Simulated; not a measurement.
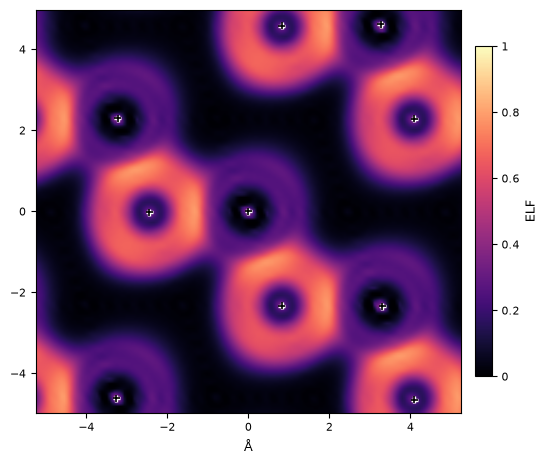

The ELF on a plane through atoms (crosses mark nuclei in the plane).

These are results of an electronic-structure code, DFT PBEsol, scalar-relativistic, plane waves, PAW, not measurements.

Candidates:
A. Al₂O₃, a = 4.77 Å, b = 4.77 Å, c = 13.01 Å, α = 90.00°, β = 90.00°, γ = 120.00°. Space group R-3c; a cell that goes back to a database of computed crystals (as listed there, or changed since), not necessarily the ambient phase.
B. Ga₁₆As₁₅ (cell with a defect), a = 9.80 Å, b = 9.80 Å, c = 9.80 Å, α = 109.47°, β = 109.47°, γ = 109.47°. Spin-polarised.
C. CdTe, a = 6.49 Å, b = 6.49 Å, c = 6.49 Å, α = 90.00°, β = 90.00°, γ = 90.00°. Space group F-43m; a cell that goes back to a database of computed crystals (as listed there, or changed since), not necessarily the ambient phase.

Which system is this?

Candidate B: Ga₁₆As₁₅ on the (100) plane of the calculation cell, which holds Ga and As. Ga–As (2.44 Å): the ELF peaks at about 0.80 between the atoms. Ga–As (2.48 Å): the ELF peaks at about 0.80 between the atoms.

Wall-clock times: PBEsol cell relaxation (2 runs, 2 to 10 atoms), 2.9 to 6.4 s each; PBEsol relaxation (31 atoms), 5.5 min. They ran on 8 threads of Arm Neoverse V2. The times give a sense of scale, and aren't a controlled comparison. The hosts were shared with other jobs. The program was a development build.
